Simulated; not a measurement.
MnO₂

Input

```
crystal:
  lattice:
    - [1.455970475, 0.8406049457, 4.5701157802]
    - [-1.455970475, 0.8406049457, 4.5701157802]
    - [0.0, -1.6812098914, 4.5701157802]
  atoms:
    - { symbol: Mn, position: [0.0050811162, 0.0050811162, -0.0101622325], spin: 3.14 }
    - { symbol: O, position: [0.2552444945, 0.2552444945, 0.2814161226], spin: -0.15 }
    - { symbol: O, position: [0.7273077535, 0.7273077535, 0.7534793816], spin: -0.15 }
basis:
  ecutwfc: 520.0
kpoints:
  mp_grid: { grid: [12, 12, 12] }
hamiltonian:
  xc: pbe
  dispersion: d3bj
  hubbard: { sites: [{ species: Mn, l: d, u_eff: 3.9 }] }
scf:
  occupations: { method: gaussian, width: 0.05 }
output:
  forces: true
  stress: true
  eigenvalues: true
  populations: true
  write_density: true
  write_potential: true
  elf: true
  volumetric_format: npy
magnetization:
  spin_polarized: true
```

Command:

```sh
dft run input.yaml --threads 1 --pin off --max-ram 2048MiB --backend cpu --events-out ev --progress --plain --runs-dir out
```

Below, planes, directions and counts refer to the conventional cell (a = 5.04 Å, b = 2.91 Å, c = 4.87 Å, α = 90.00°, β = 110.20°, γ = 90.00°).

Space group Cm; a cell that goes back to a database of computed crystals (as listed there, or changed since), not necessarily the ambient phase; not relaxed (largest force 1.1 eV/Å); Hubbard U of 3.9 eV on Mn d only; spin-polarised.

Theory: DFT PBE+U+D3(BJ), scalar-relativistic, plane waves, PAW.

Core electrons are frozen (PAW), and the valence fields are smoothed inside the atomic spheres.

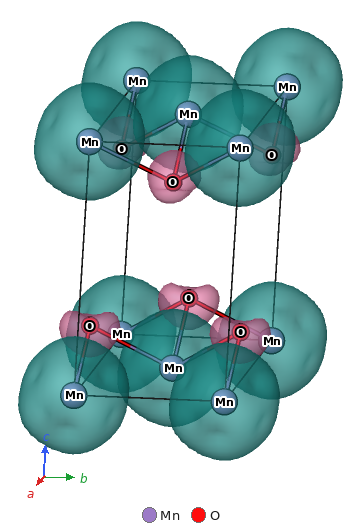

Figure 1. Isosurfaces of the magnetisation density (up minus down) at +0.08 (teal) and −0.08 e/Å³ (pink), seen slightly off an axis. Sticks mark near contacts.

> Describe the spin distribution.

The largest spin moments sit on Mn: +2.8 μB (×2) in one cell of 6 atoms, with smaller moments on O (up to −0.13 μB): parallel main moments, as they must be, since the calculation's own cell holds one magnetic site. The cell of the calculation (3 atoms) carries 3.0 μB of net spin moment.

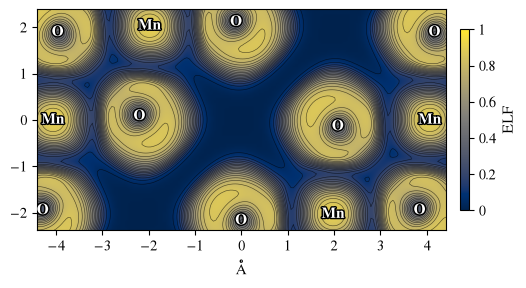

Figure 2. Electron localisation function on the (111) plane of the conventional cell.

> What do the fields say about this system?

- The plane passes through Mn and O nuclei.
- Mn–O (1.87 Å): the ELF peaks at about 0.80 in the valence shell of O, 0.6 Å from its nucleus, and is about 0.30 at the midpoint: no localised pair shows between them.
- Mn–O (1.96 Å): the ELF peaks at about 0.85 in the valence shell of O, 0.6 Å from its nucleus, and is about 0.25 at the midpoint (no localised pair shows between them).
- The features right at Mn lie inside the PAW spheres, where the map follows smoothed inner orbitals and isn't to be read closely.

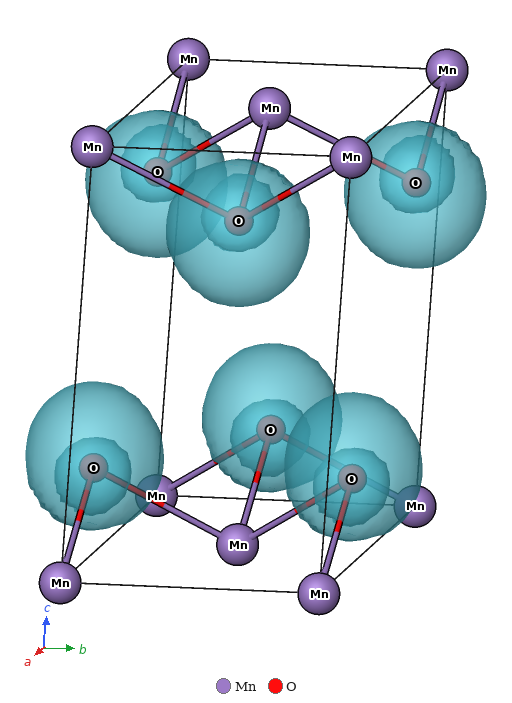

Figure 3. Isosurface of the electron localisation function at 0.75 (cyan), seen slightly off an axis. Only the valence region is drawn (cores and ρ < 0.01 e/Å³ removed). Sticks mark near contacts.

> Describe the localisation domains.

The surface consists of four regions wrapped around O (the valence shell of each), counted in one cell of 6 atoms. Any copies at cell faces, edges or corners count once.

> Does the calculation give a band gap?

It is gapped, with a Kohn–Sham gap of 1.6 eV on the k-point mesh (the band edges may lie off the mesh, which would make the gap smaller).

Timing: the PBE+U+D3(BJ) single point behind this (3 atoms in its input) needed 3.9 min of wall time on one thread of Arm Neoverse V1, with a peak memory of 1.2 GiB. The host was shared, and the program was a development build.
